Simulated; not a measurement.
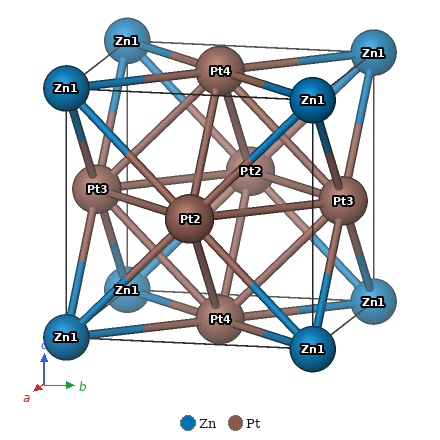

The system is ZnPt3 (Pm-3m, No. 221; 4 atoms in the cell); the picture shows the reference structure. 
- The energy is mapped over two homogeneous strains (x, y and z along the cube axes).
- Coordinates scanned: (1) engineering shear strain xy; (2) normal strain along z.
- Nothing is relaxed (symmetry fixes all fractional coordinates).
- The grid has 9 × 9 points; 45 points were computed and 36 follow by symmetry.
- Points are written as (first, second).
- All energies are given in meV/atom relative to the lowest grid point.
- These are results of DFT PBEsol, scalar-relativistic, plane waves, PAW, not measurements. Settings: cutoff 520 eV, k-mesh 10×10×10, gaussian smearing 0.15 eV, no spin polarisation.

Its coordinates:

```yaml
crystal:
  lattice:
    - [3.87462, 0.00000, 0.00000]
    - [0.00000, 3.87462, 0.00000]
    - [0.00000, 0.00000, 3.87462]
  atoms:
    - { symbol: Zn, position: [0.00000, 0.00000, 0.00000] }
    - { symbol: Pt, position: [0.00000, 0.50000, 0.50000] }
    - { symbol: Pt, position: [0.50000, 0.00000, 0.50000] }
    - { symbol: Pt, position: [0.50000, 0.50000, 0.00000] }
```

The input of one point:

```yaml
crystal:
  lattice:
    - [3.8746197107, 0.0, 0.0]
    - [0.0, 3.8746197107, 0.0]
    - [0.0, 0.0, 3.8746197107]
  atoms:
    - { symbol: Zn, position: [0.0, 0.0, 0.0] }
    - { symbol: Pt, position: [0.0, 0.5, 0.5] }
    - { symbol: Pt, position: [0.5, 0.0, 0.5] }
    - { symbol: Pt, position: [0.5, 0.5, 0.0] }
basis:
  ecutwfc: 520.0
kpoints:
  mp_grid: { grid: [10, 10, 10] }
hamiltonian:
  xc: pbesol
scf:
  occupations: { method: gaussian, width: 0.15 }
output:
  forces: true
  stress: true
  eigenvalues: true
```

Range: engineering shear strain xy from −8 to 8 %; normal strain along z from −7.00 to 7.00 %.

### Predict the map.

The lowest grid point is at (0 %, 0.00 %). It is the only kind of minimum in the scanned range. The highest grid point, (−8 %, −7.00 %), lies 112 meV/atom above the lowest. Round the minimum the two coordinates are nearly uncoupled.

```csv
"normal strain along z ↓, engineering shear strain xy →",−8,−6,−4,−2,0,2,4,6,8
7.00,92,78,68,62,59,62,68,78,92
5.25,68,53,43,37,34,37,43,53,68
3.50,49,34,24,18,16,18,24,34,49
1.75,37,22,12,6,4,6,12,22,37
0.00,33,18,8,2,0,2,8,18,33
−1.75,37,23,13,7,5,7,13,23,37
−3.50,51,37,27,21,19,21,27,37,51
−5.25,76,62,52,46,44,46,52,62,76
−7.00,112,98,89,83,81,83,89,98,112
```

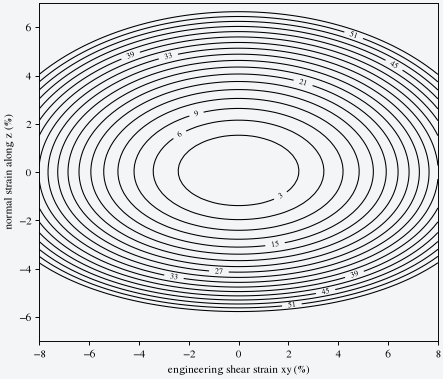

The picture shows contour lines labelled in meV/atom (none above 54). Between grid points the surface is interpolated.

The whole map (45 points run) took 8.2 min on 2 threads of Arm Neoverse V2 (shared host).
